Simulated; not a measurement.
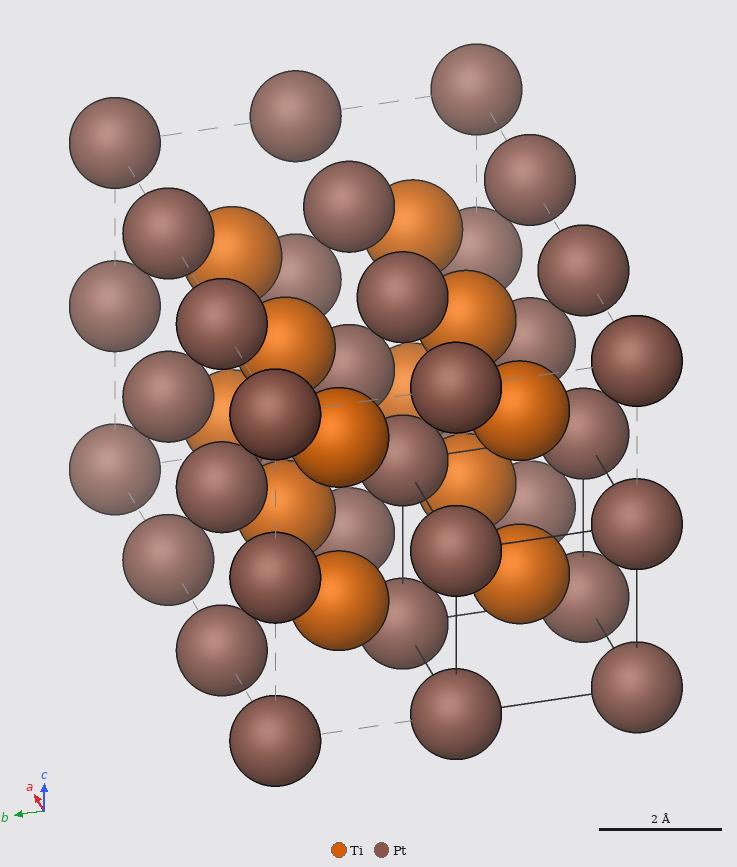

This spheres-only model is shown from a general direction. Shown are 3×2×2 repeats of the conventional unit cell, one of them outlined in solid lines. Cell: a = 3.100 Å, b = 3.100 Å, c = 3.100 Å, α = 90.00°, β = 90.00°, γ = 90.00°.

Characterise what is shown.

Chemical formula TiPt. The lattice is primitive cubic and the space group Pm-3m (No. 221). The arrangement is known as caesium chloride (CsCl, B2) type. With Z = 1, the cell contains 1 Ti, 1 Pt. Each Ti is bonded to eight Pt in a cubic arrangement at about 2.7 Å. Each Pt atom is coordinated by eight Ti in a cubic arrangement at about 2.7 Å. Some metal-metal contacts may not be counted.

It goes back to a structure as deposited in the Crystallography Open Database. The cell was then strained or its atoms displaced on purpose. The program was used for an electronic-structure calculation on it.

At this level of theory the cell isn't at rest (compressed, at 17 GPa), so its distances can differ from those at equilibrium, the more so the softer the solid.

Timing: the PBE single point behind this (2 atoms in its input) took 11 s of wall time on one thread (processor not recorded). The command was `dft run input.yaml --threads 1 --pin off --max-ram 1331MiB --backend cpu --events-out ev --progress --plain --runs-dir out`. The program was a development build.
